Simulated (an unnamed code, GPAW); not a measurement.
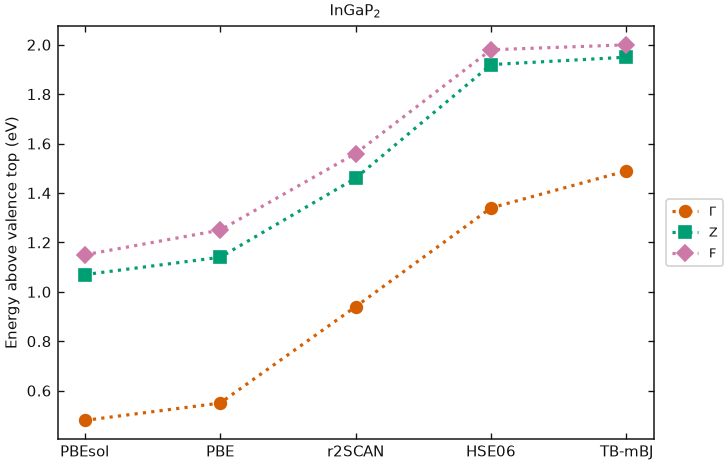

Lowest conduction level at each named k point, counted from the valence-band top at Γ, by several methods on one cell of InGaP$_{2}$, space group R3m, 4 atoms in the primitive cell; a = 4.055 Å, c = 19.903 Å (hexagonal axes). All runs are without spin-orbit coupling and carry no moments. In reduced coordinates of the cell that was run, Z is (0.5, 0.5, 0.5) and F is (0.5, 0.5, 0).

| method | program | Γ (eV) | Z (eV) | F (eV) |
| --- | --- | --- | --- | --- |
| PBEsol | unnamed code | 0.48 | 1.07 | 1.15 |
| PBE | unnamed code | 0.55 | 1.14 | 1.25 |
| r2SCAN | unnamed code | 0.94 | 1.46 | 1.56 |
| HSE06 | unnamed code | 1.34 | 1.92 | 1.98 |
| TB-mBJ | GPAW | 1.49 | 1.95 | 2.00 |

### One method is left out: PBE0. Predict its row. It was run as: PBE0, unnamed-code PAW, 6×6×6 k mesh, 420 eV cutoff, Fermi-Dirac smearing of 0.05 eV (unnamed code).

PBE0 keeps the long-range exact exchange that HSE06 screens off, so it lies above HSE06, here by 0.60 eV at Γ. PBE0 gives 1.94 eV at Γ, 2.56 eV at Z and 2.63 eV at F, which is +1.39 eV from PBE at Γ.

### Does PBE0 shift these levels rigidly from PBE?

The shifts are +1.39 eV at Γ, +1.42 eV at Z and +1.38 eV at F, and at points that aren't plotted +1.40 eV (L): over the named points that both runs hold, a spread of 0.04 eV on a mean of 1.40 eV, so one shift describes them well.

### How do the methods rank at Γ?

From low to high: PBEsol 0.48, PBE 0.55, r2SCAN 0.94, HSE06 1.34, TB-mBJ 1.49, PBE0 1.94 eV. Too close to rank are HSE06 against TB-mBJ (different programs, potentials and cutoffs).

Settings. PBEsol: unnamed-code PAW, 8×8×8 k mesh, 420 eV cutoff, Fermi-Dirac smearing of 0.05 eV (unnamed code). PBE: unnamed-code PAW, 8×8×8 k mesh, 420 eV cutoff, Fermi-Dirac smearing of 0.05 eV (unnamed code). r2SCAN: unnamed-code PAW, 8×8×8 k mesh, 500 eV cutoff, Fermi-Dirac smearing of 0.05 eV (unnamed code). HSE06: unnamed-code PAW, 6×6×6 k mesh, 420 eV cutoff, Fermi-Dirac smearing of 0.05 eV (unnamed code). TB-mBJ: GPAW PAW data sets for LDA (gpaw-data 1.2.1), 6×6×6 k mesh, 600 eV cutoff, Fermi-Dirac smearing of 0.05 eV (GPAW 26.7.0).

These are six of the 9 methods that were run on this cell. The runs come from different programs and meshes, which adds differences of its own. Spin-orbit coupling is left out, which matters for In. The cell comes from a database of computed structures, and whether it is the stable form of this composition wasn't checked. PBEsol, r2SCAN, HSE06, TB-mBJ and PBE0: the PAW data sets were made with another functional. LDA, GGA and most meta-GGA functionals understate gaps. HSE06 and PBE0: the k mesh is thin for exact exchange. TB-mBJ: this is a model potential built to give gaps, with no total energy. In reduced coordinates of the cell that was run, L is (0.5, 0, 0).

Wall time of the runs with 4 atoms in the input: PBE single point in the unnamed code, 6.4 s on 2 threads; PBEsol single point in the unnamed code, 18 s on one thread; r2SCAN band structure in the unnamed code, 37 s on one thread; PBE0 band structure in the unnamed code, 3 min on one NVIDIA H100 GPU, with 2 threads; HSE06 band structure in the unnamed code, 3.1 min on one NVIDIA H100 GPU, with 2 threads. They ran on 1 to 2 threads of various AMD EPYC, Arm Neoverse and Intel Xeon processors, plus one NVIDIA H100 GPU for 2 of the runs. The times give a sense of scale, and aren't a controlled comparison. The hosts were shared, and the unnamed code was a development build.
